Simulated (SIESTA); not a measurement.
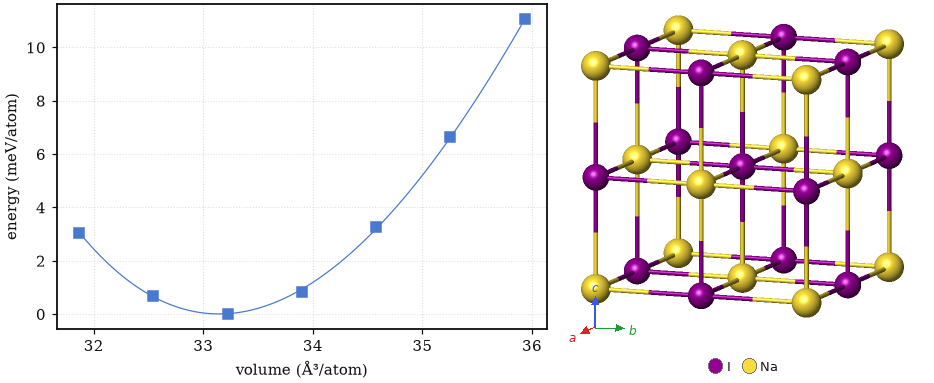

The figure shows the energy against volume for NaI, space group Fm-3m (No. 225). The conventional cell is drawn beside the plot.

Structure:
```yaml
crystal:
  lattice:
    - [0.00000, 3.23640, 3.23640]
    - [3.23640, 0.00000, 3.23640]
    - [3.23640, 3.23640, 0.00000]
  atoms:
    - { symbol: I, position: [0.50000, 0.50000, 0.50000] }
    - { symbol: Na, position: [0.00000, 0.00000, 0.00000] }
```

How it was computed, with SIESTA 5.4.2: DFT in numerical atomic orbitals with pseudopotentials, no spin polarisation; energies at scaled volumes of the given cell, shape and fractions fixed, counted from the fit's minimum, third-order Birch-Murnaghan fit. Level: PBEsol.

k mesh 7×7×7; occupations Fermi–Dirac; smearing width 0.05 eV; potentials PseudoDojo 0.4 standard, converted to PSML, two zetas on semicore shells; program settings basis DZP, mesh cutoff 800 Ry.

From this curve and the settings, what does the calculation give for the pressure at the same points?

The pressure falls from 0.77 GPa at volume 31.86 Å³/atom to −1.17 GPa at 35.93 Å³/atom, and changes sign near 33.18 Å³/atom.

```json
{"volume (Å³/atom)": "31.86", "pressure (GPa)": "0.77"}
{"volume (Å³/atom)": "32.54", "pressure (GPa)": "0.35"}
{"volume (Å³/atom)": "33.22", "pressure (GPa)": "-0.02"}
{"volume (Å³/atom)": "33.90", "pressure (GPa)": "-0.35"}
{"volume (Å³/atom)": "34.58", "pressure (GPa)": "-0.65"}
{"volume (Å³/atom)": "35.25", "pressure (GPa)": "-0.92"}
{"volume (Å³/atom)": "35.93", "pressure (GPa)": "-1.17"}
```

Keep in mind: mulliken charges mean little with such far-reaching orbitals.

Run time: the PBEsol equation of state behind this (2 atoms in its input) needed 2.7 min on one thread of Arm Neoverse V1. The host was shared with other jobs.
